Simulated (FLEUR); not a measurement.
**HfN: 7 runs along one coordinate**

System: HfN (P6₃/mmc, 4 atoms in the cell).
Method: Kohn-Sham DFT of a periodic cell, PBEsol, all-electron, no spin polarisation (FLEUR MaX-R8.1 (later development tree)).

The 7 runs differ only in the geometry, by an even scaling of the cell at fixed fractional positions. The structure derives from a Materials Project entry.

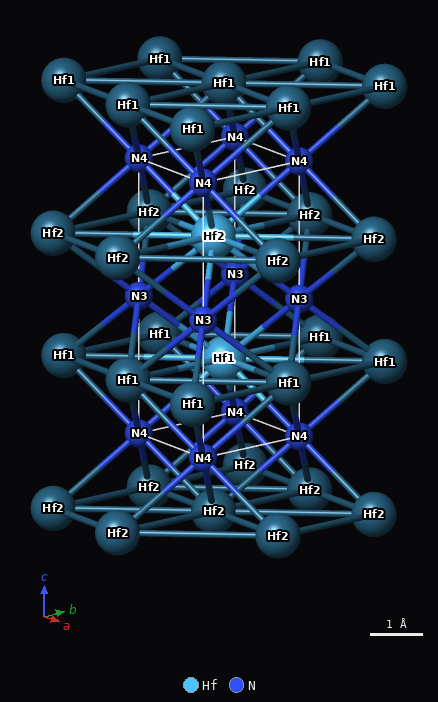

Figure 1. The structure of run 4 (ball-and-stick view of the cell of the calculation, seen slightly off an axis; neighbours outside the cell are drawn fainter; atoms are numbered from 1 in the order of the input).

## Input of run 4
```
<?xml version="1.0" encoding="UTF-8" standalone="no"?>
<fleurInput fleurInputVersion="0.39">
   <comment>
      HfN                                                                                                 
   </comment>
   <calculationSetup>
      <cutoffs Kmax="4.9" Gmax="15.2" GmaxXC="15.2" numbands="0"/>
      <scfLoop itmax="60" minDistance="0.00001" maxIterBroyd="15" imix="Anderson" alpha="0.05" precondParam="0.0" spinf="2.0" sdNocoIR="T"/>
      <coreElectrons ctail="T" frcor="F" kcrel="0" coretail_lmax="0"/>
      <xcFunctional name="PBEs" relativisticCorrections="F"/>
      <magnetism jspins="1"/>
      <soc l_soc="F" theta="0.0" phi="0.0" spav="F"/>
      <expertModes spex="0" secvar="F"/>
      <geometryOptimization l_f="T" forcealpha="1.0" forcemix="BFGS" epsdisp="0.0005" epsforce="0.0002"/>
      <ldaU l_linMix="F" mixParam="0.05" spinf="1.0"/>
   </calculationSetup>
   <cell>
      <bzIntegration valenceElectrons="62.0" mode="hist" fermiSmearingEnergy="0.00183747">
         <kPointListSelection listName="default-1"/>
         <!-- k-points included here -->
         <xi:include xmlns:xi="http://www.w3.org/2001/XInclude" href="kpts.xml"> </xi:include>
      </bzIntegration>
      <!-- symmetry operations included here -->
      <xi:include xmlns:xi="http://www.w3.org/2001/XInclude" href="sym.xml"> </xi:include>
      <bulkLattice scale="1.0">
         <bravaisMatrix>
            <row-1>    5.9222278610779382     0.0000000000000000     0.0000000000000000</row-1>
            <row-2>   -2.9611139306334557     5.1287997747138103     0.0000000000000000</row-2>
            <row-3>    0.0000000000000000     0.0000000000000000    10.2362074713739784</row-3>
         </bravaisMatrix>
      </bulkLattice>
   </cell>
   <atomSpecies>
      <species name="Hafnium (Hf)" element="Hf" atomicNumber="72">
         <mtSphere radius="2.37" gridPoints="807" logIncrement="0.016"/>
         <atomicCutoffs lmax="10" lnonsphr="10"/>
         <electronConfig flipSpins="F">
            <coreConfig>(1s1/2) (2s1/2) (2p1/2) (2p3/2) (3s1/2) (3p1/2) (3p3/2) (4s1/2) (3d3/2) (3d5/2) (4p1/2) (4p3/2) (4d3/2) (4d5/2)</coreConfig>
            <valenceConfig>(5s1/2) (5p1/2) (5p3/2) (6s1/2) (4f5/2) (4f7/2) (5d3/2) (5d5/2)</valenceConfig>
            <stateOccupation state="(5d3/2)" spinUp="0.400000" spinDown="0.400000"/>
            <stateOccupation state="(5d5/2)" spinUp="0.600000" spinDown="0.600000"/>
         </electronConfig>
         <energyParameters s="6" p="6" d="5" f="4"/>
         <lo type="SCLO" l="0" n="5" eDeriv="0"/>
         <lo type="SCLO" l="1" n="5" eDeriv="0"/>
         <lo type="SCLO" l="2" n="5" eDeriv="2"/>
         <lo type="SCLO" l="3" n="4" eDeriv="2"/>
      </species>
      <species name="Nitrogen (N)" element="N" atomicNumber="7">
         <mtSphere radius="1.47" gridPoints="499" logIncrement="0.021"/>
         <atomicCutoffs lmax="8" lnonsphr="8"/>
         <electronConfig flipSpins="F">
            <coreConfig>(1s1/2)</coreConfig>
            <valenceConfig>(2s1/2) (2p1/2) (2p3/2)</valenceConfig>
            <stateOccupation state="(2p1/2)" spinUp="0.500000" spinDown="0.500000"/>
            <stateOccupation state="(2p3/2)" spinUp="1.000000" spinDown="1.000000"/>
         </electronConfig>
         <energyParameters s="2" p="2" d="3" f="4"/>
         <lo type="SCLO" l="0" n="2" eDeriv="2"/>
         <lo type="SCLO" l="1" n="2" eDeriv="2"/>
         <lo type="SCLO" l="2" n="3" eDeriv="2"/>
      </species>
   </atomSpecies>
   <atomGroups>
      <atomGroup species="Hafnium (Hf)">
         <relPos label="                   1">1.000/3.000 -1.000/3.000 1.000/4.000</relPos>
         <relPos label="                   2">-1.000/3.000 1.000/3.000 -1.000/4.000</relPos>
         <force calculate="T" relaxXYZ="TTT"/>
      </atomGroup>
      <atomGroup species="Nitrogen (N)">
         <relPos label="                   3">.0000000000 .0000000000 1.000/2.000</relPos>
         <relPos label="                   4">.0000000000 .0000000000 .0000000000</relPos>
         <force calculate="T" relaxXYZ="TTT"/>
      </atomGroup>
   </atomGroups>
   <output dos="F" band="F" slice="F">
      <checks vchk="F" cdinf="F"/>
      <bandDOS minEnergy="-.5*Htr" maxEnergy="0.5*Htr" sigma="0.015" storeEVData="T"/>
      <vacuumDOS vacdos="F" integ="F" star="F" nstars="0" locx1="0.0" locy1="0.0" locx2="0.0" locy2="0.0" nstm="0" tworkf="0.0"/>
      <unfoldingBand unfoldBand="F" supercellX="1" supercellY="1" supercellZ="1"/>
      <plotting iplot="0" polar="F">
         <plot TwoD="T" vec1="  1.0  0.0  0.0" vec2="  0.0  1.0  0.0" vec3="  0.0  0.0  1.0" zero="  0.0  0.0  0.0" file="plot"/>
      </plotting>
      <chargeDensitySlicing numkpt="0" minEigenval="0.0" maxEigenval="0.0" nnne="0" pallst="F"/>
      <specialOutput eonly="F"/>
      <moessbauerParams electricFieldGradient="T" isomerShift="T" coreHyperfine="T" valenceHyperfine="T"/>
      <magneticCircularDichroism mcd="F" energyLo="-10.0" energyUp="0.0"/>
   </output>
  <!-- We include the file relax.xml here to enable relaxations (see documentation) -->
  <xi:include xmlns:xi="http://www.w3.org/2001/XInclude" href="relax.xml"> <xi:fallback/> </xi:include>
</fleurInput>
```

Command:
```bash
inpgen -f crystal.txt -profile fastHighL; fleur_MPI
```

Run 6 has the same physical settings and fractional positions; its lattice vectors (Å) are:
```
   3.175148    0.000000    0.000000
  -1.587574    2.749759    0.000000
   0.000000    0.000000    5.488049
```

## Results, with one run withheld

| run | volume per atom (Å³) | free energy per atom, from the lowest run given (meV) |
| --- | --- | --- |
| 1 | 10.827 | 28.15 |
| 2 | 11.057 | 9.54 |
| 3 | 11.288 | 0.44 |
| 4 | 11.518 | 0.00 |
| 5 | 11.749 | 7.10 |
| 6 | 11.979 | ? |
| 7 | 12.209 | 41.61 |

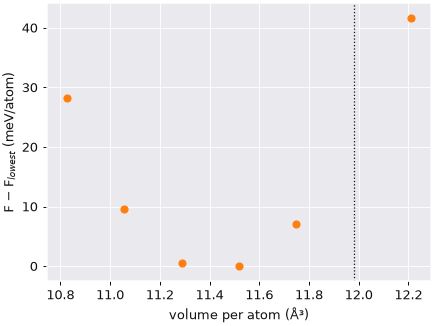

Figure 2. Free energy per atom of the runs given; the dotted line marks run 6.

Estimate the energy of run 6 from the others.

A cubic polynomial in V^(−2/3) (the Birch–Murnaghan form), fitted to the 6 runs given, misses them by at most 0.07 meV per atom. With x = V^(−2/3) − 0.19712 Å⁻², it reads F = −0.82517 − 125.25 x + 5.7268e+05 x² + 3.0464e+05 x³ (meV per atom). At run 6 it gives 21.26 meV per atom, and the run itself gives 21.23. The fit has its minimum at 11.417 Å³ per atom, where V d²F/dV² gives 278 GPa. Cell shape and fractional positions are held, so this is the stiffness under even scaling; the relaxed bulk modulus wasn't computed.

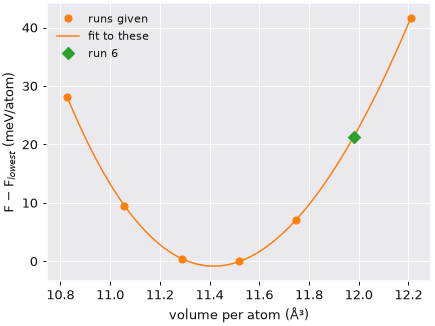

Figure 3. The fit and the withheld run.

## Output (run 6)
```
Welcome to FLEUR        (www.flapw.de)
      MaX-Release 8.1          (www.max-centre.eu)

 ========== k-point set info ==========
 Selected k-point list: default-1
 k-point list type: mesh
 10 x 10 x 5
 Number of k points: 42

 ------------Calculation Setup---------------------------
 Number of MPI-tasks      :            1
 Number of PE/node        :            1
 Number of OMP-threads    :            1
 Most efficient MPI parallelization for:
           1           2           3           6           7          14          21          42
 Additional eigenvalue parallelization possible
 Number of basis functions:          777
 Approximate size of matrices (H+S) per k-point:         0.009 GB
 --------------------------------------------------------

 Iteration:     1   Distance:      24.94542073 me/bohr^3

 Iteration:     2   Distance:      20.89341718 me/bohr^3

 Iteration:     3   Distance:       7.79895960 me/bohr^3

 Iteration:     4   Distance:       6.10987880 me/bohr^3

 Iteration:     5   Distance:       3.48928123 me/bohr^3

 Iteration:     6   Distance:       0.55535618 me/bohr^3

 Iteration:     7   Distance:       0.47320463 me/bohr^3

 Iteration:     8   Distance:       0.06895528 me/bohr^3

 Iteration:     9   Distance:       0.02329797 me/bohr^3

 Iteration:    10   Distance:       0.01142627 me/bohr^3

 Iteration:    11   Distance:       0.00141957 me/bohr^3

 Iteration:    12   Distance:       0.00101910 me/bohr^3

 Iteration:    13   Distance:       0.00010204 me/bohr^3

 Iteration:    14   Distance:       0.00014657 me/bohr^3

 Iteration:    15   Distance:       0.00000960 me/bohr^3

 ********************************************************************
 Run finished successfully
 Stop message:
   all done
 ********************************************************************
```

Notes: Spin–orbit coupling is left out, which matters for Hf.

Wall time of the runs with 4 atoms in the input: PBEsol equation of state (6 runs), 2.2 to 2.6 min each; PBEsol single point, 4.3 min. They ran on one thread of Intel Xeon Platinum 8259CL (Skylake/Cascade Lake). The times give a sense of scale, and aren't a controlled comparison. The hosts were shared with other jobs, which can slow a run.
